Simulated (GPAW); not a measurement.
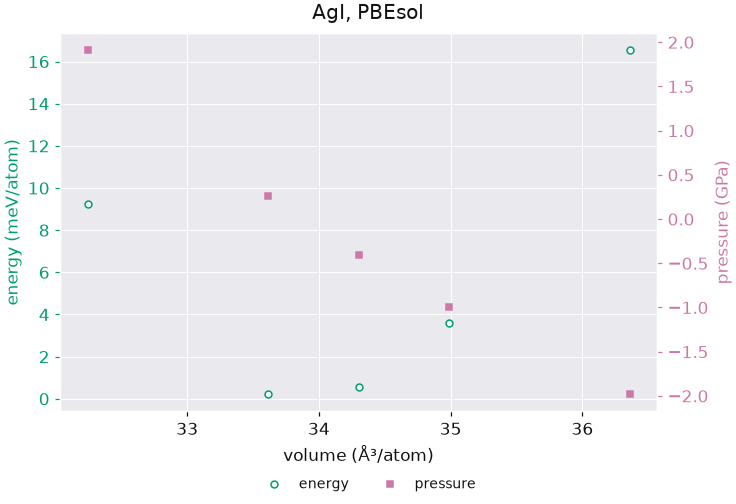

The picture above shows the energy and pressure against volume for AgI, space group P6_3mc (No. 186).

Cell as given: a = 4.590 Å, b = 4.590 Å, c = 7.520 Å, α = 90.00°, β = 90.00°, γ = 120.00°; 4 atoms.

How it was computed, with GPAW 26.7.0: PAW DFT in plane waves, on a grid or in atomic orbitals, no spin polarisation; energies at scaled volumes of the given cell, shape and fractions fixed, counted from the fit's minimum, third-order Birch-Murnaghan fit. Level: PBEsol.

- k mesh: 7×7×4
- occupations: Fermi–Dirac
- smearing width: 0.05 eV
- potentials: PAW data sets made by gpaw setup for the functional
- wave cutoff: 600 eV
- program settings: basis pw

The points at volume 32.93 Å³/atom and 35.67 Å³/atom are left out of the plot. What values does the calculation give there?

```json
{"volume (Å³/atom)": "32.93", "energy (meV/atom)": "2.95", "pressure (GPa)": "1.03"}
{"volume (Å³/atom)": "35.67", "energy (meV/atom)": "9.03", "pressure (GPa)": "-1.53"}
```

Keep in mind: the atomic fractions, and in a volume scan the shape, are frozen while scaling, which makes layered, chain and framework solids too stiff.

The PBEsol equation of state behind this (4 atoms in its input) took 4.1 min of wall time on 4 MPI ranks of Arm Neoverse V2. The host was shared, so the time is rough.
